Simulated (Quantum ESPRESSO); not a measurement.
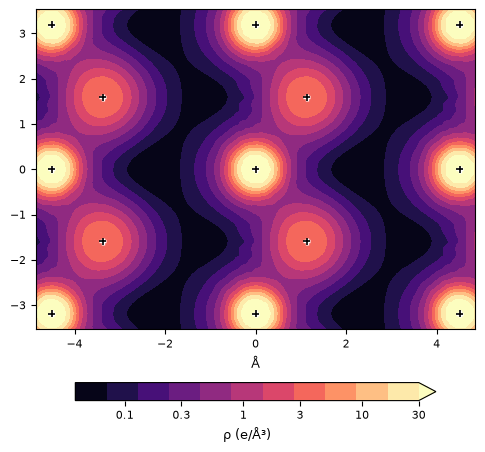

The valence pseudo-density on a plane through atoms (crosses mark nuclei in the plane).

All numbers below come from Quantum ESPRESSO, Kohn-Sham DFT of a periodic cell, PBEsol, GBRV 1.5 PBEsol.

Candidates:
A. GaN, a = 4.51 Å, b = 4.51 Å, c = 4.51 Å, α = 90.00°, β = 90.00°, γ = 90.00°. Space group F-43m; a cell that goes back to a database of computed crystals (as listed there, or changed since), not necessarily the ambient phase.
B. GaSb, a = 6.12 Å, b = 6.12 Å, c = 6.12 Å, α = 90.00°, β = 90.00°, γ = 90.00°. Space group F-43m.
C. KCl, a = 6.29 Å, b = 6.29 Å, c = 6.29 Å, α = 90.00°, β = 90.00°, γ = 90.00°. Space group Fm-3m.

Question: Which system is this?

Answer: Candidate A: GaN on the (011) plane of the conventional cell, which holds Ga and N. Ga–N (1.95 Å): ρ at the midpoint is about 0.75 e/Å³.

Timing: 3 timed runs behind this (PBEsol single point; inputs of 2 atoms) took 14 to 31 s of wall time each, on 2 MPI ranks of Arm Neoverse V1 or Arm Neoverse V2. The hosts were shared with other jobs. Quantum ESPRESSO was version 7.5.
